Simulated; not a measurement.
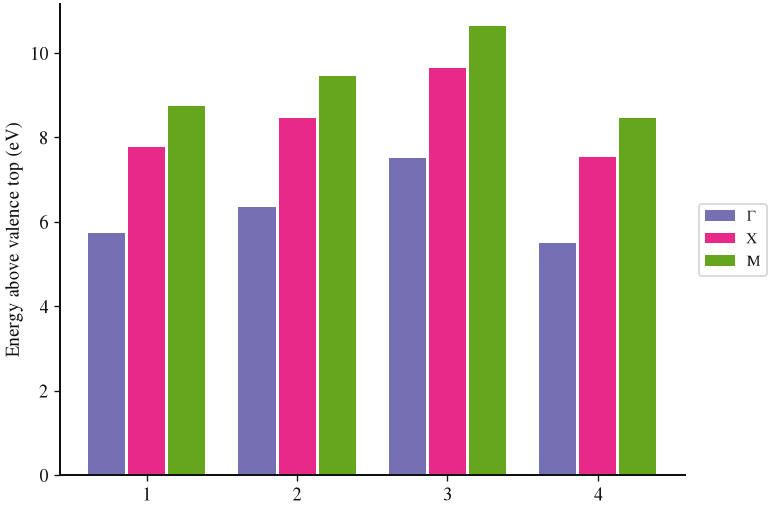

Lowest conduction level at each named k point, counted from the valence-band top at Γ, by several methods on one cell of SiO₂, space group P4_32_12, 12 atoms in the cell; a = 4.976 Å, c = 6.901 Å (tetragonal axes). All runs are without spin-orbit coupling and carry no moments. The cell is at 5 GPa in PBE.

Which column is which method? They are r2SCAN, HSE06, LDA and PBE.

Answer. 1 is PBE; 2 is r2SCAN; 3 is HSE06; 4 is LDA.

```csv
method,program,Γ (eV),X (eV),M (eV)
LDA,unnamed code,5.49,7.54,8.47
PBE,unnamed code,5.73,7.78,8.74
r2SCAN,unnamed code,6.36,8.47,9.46
HSE06,unnamed code,7.52,9.65,10.63
```

Does HSE06 shift these levels rigidly from PBE?

Answer. The shifts are +1.79 eV at Γ, +1.87 eV at X and +1.89 eV at M: a spread of 0.10 eV on a mean of 1.85 eV, so one shift describes them well.

Settings. LDA: built-in PAW, 6×6×4 k mesh, 420 eV cutoff, Fermi-Dirac smearing of 0.05 eV. PBE: built-in PAW, 10×10×7 k mesh, 420 eV cutoff, Fermi-Dirac smearing of 0.05 eV. r2SCAN: built-in PAW, 6×6×4 k mesh, 500 eV cutoff, Fermi-Dirac smearing of 0.05 eV. HSE06: built-in PAW, 4×4×4 k mesh, 420 eV cutoff, Fermi-Dirac smearing of 0.05 eV.

These are four of the 5 methods that were run on this cell. The usual form of SiO2 is α-quartz. LDA, r2SCAN and HSE06: the PAW data sets were made with another functional. LDA, GGA and most meta-GGA functionals understate gaps.

Wall times with 12 atoms in the input: PBE single point, 19 s on 4 threads; HSE06 single point, 23 s on one NVIDIA H100 GPU, with 2 threads; LDA band structure, 82 s on 4 threads; r2SCAN band structure, 1.8 min on 4 threads. They ran on 2 to 4 threads of various AMD EPYC, Arm Neoverse and Intel Xeon processors, plus one NVIDIA H100 GPU for one of the runs. Each time covers all that its run computed. The hosts were shared, and the program was a development build.
